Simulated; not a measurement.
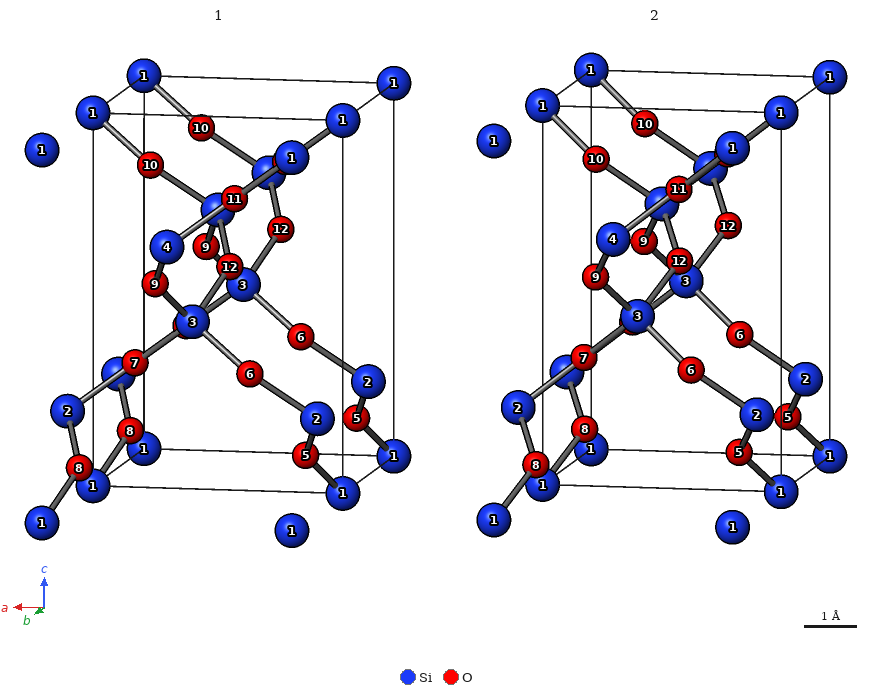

Two geometries of a crystal of SiO2 (set up in I-42d): one is the relaxed structure, the other was perturbed away from it. Style: ball-and-stick. Shown: the cell of the calculation, repeated 1 × 2 × 1 with one cell outlined, from a free direction.

All numbers below come from DFT LDA, scalar-relativistic, plane waves, PAW. (plane-wave cutoff 420 eV; k-point mesh 6 × 6 × 4; occupations gaussian; smearing width 0.02 eV; no spin polarisation)

Which is the distorted one, and what does the distortion cost?

Structure 2 is the perturbed one. Biaxial strain in the a–b plane, −4.5 %, is applied. The c axis and the atoms are relaxed. The energy rises by 6.5 meV per atom. The pressure goes from 0.0 to 1.1 GPa. The principal stresses (compression positive) are 0.0 GPa along c and 1.6 GPa across it. The volume changes by −7.3 %, with a = b 4.929 → 4.707 Å (−4.5 %), c 7.289 → 7.407 Å (+1.6 %). The largest moves relative to the cell, 0.13 Å, are those of 8 atoms (O5, O6, O7, O8 and others). O5 goes along +a. Si stays in place. The space group stays I-42d (No. 122).

Wall times with 12 atoms in the input, where recorded: LDA single point, 23 s on one thread of virtual AMD Turin (Zen 5); LDA cell relaxation, 3.5 min on one thread of Intel Xeon Platinum 8375C (Ice Lake). Each time covers all that its run computed. The hosts were shared, and the program was a development build.
